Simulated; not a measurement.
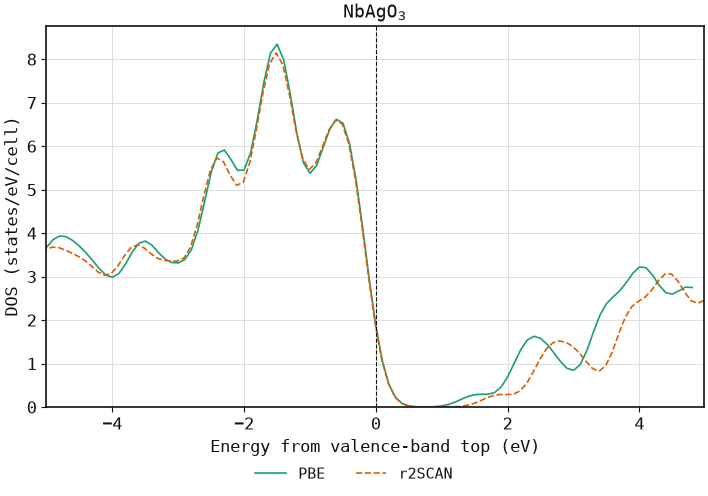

Total densities of states of NbAgO₃, space group P4/mmm (No. 123), 5 atoms in the cell, relaxed with r2SCAN, then under −5.32 % uniaxial z strain (a = 3.961 Å, c = 3.751 Å (tetragonal axes)), by two methods on the same cell. The DOS curves are built from the levels of the k mesh with Gaussians 0.55 eV wide, which also blur the band edges; ripples of that width can come from the mesh. Each is counted from its own valence-band top.

### How do the methods compare?

PBE gives a gap of 1.42 eV and r2SCAN gives a gap of 1.77 eV.

Settings. PBE: built-in PAW set, no spin polarisation, no spin-orbit coupling, 6×6×6 k mesh, 420 eV cutoff, Fermi-Dirac smearing of 0.02 eV. r2SCAN: built-in PAW set, no spin polarisation, no spin-orbit coupling, 6×6×6 k mesh, 500 eV cutoff, fixed occupations.

Gaps are the smallest over all k points computed. The cell is at 14 GPa in r2SCAN and 19 GPa in PBE. LDA, GGA and most meta-GGA functionals understate gaps. The cell comes from a database of computed structures, and whether it is the stable form of this composition wasn't checked. r2SCAN: the PAW data sets were made with another functional.

Wall times with 5 atoms in the input: PBE single point, 1.8 s; r2SCAN single point, 3.7 s. They ran on 4 threads of Arm Neoverse V1. Launch command: `dft run input.yaml --threads 4 --pin off --max-ram 4608MiB --backend cpu --events-out ev --progress --plain --runs-dir out`. This isn't a like-for-like benchmark. The hosts were shared with other jobs. The program was a development build.
